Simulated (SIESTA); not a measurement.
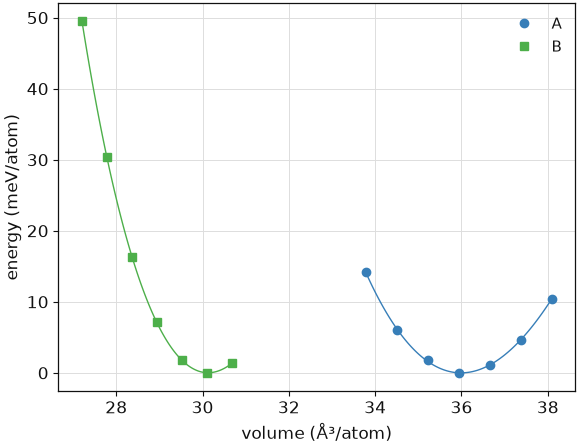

The figure compares two calculations of the energy against volume, each curve from its own zero. The first is for CaSe, space group F-43m (No. 216).

The cell holds 2 atoms.

How it was computed, with SIESTA 5.4.2: DFT in numerical atomic orbitals with pseudopotentials, no spin polarisation; energies at scaled volumes of the given cell, shape and fractions fixed, counted from the fit's minimum, third-order Birch-Murnaghan fit. Level: PBE.

k mesh 7×7×7; occupations Fermi–Dirac; smearing width 0.05 eV; potentials PseudoDojo 0.4 standard, converted to PSML; program settings basis DZP, mesh cutoff 800 Ry.

In the second, Ca is replaced by Cd on all its sites, which gives CdSe in the same structure.

**Which of A and B is the second calculation, and what did the change do?**

B. The equilibrium volume falls from 35.99 to 30.13 Å³/atom (−16 %) and the bulk modulus rises from 30.0 to 44.0 GPa (+47 %).

For CaSe, limits of the calculation: mulliken charges of long orbitals.

V0 and the bulk modulus come from third-order Birch–Murnaghan fits.

Of two timed runs behind this (PBE equation of state; inputs of 2 atoms), the shorter took 2.6 min of wall time and the longer 4.1 min, on one thread of Arm Neoverse V1 or Intel Xeon Platinum 8488C (Sapphire Rapids). The hosts were shared, so the times are rough.
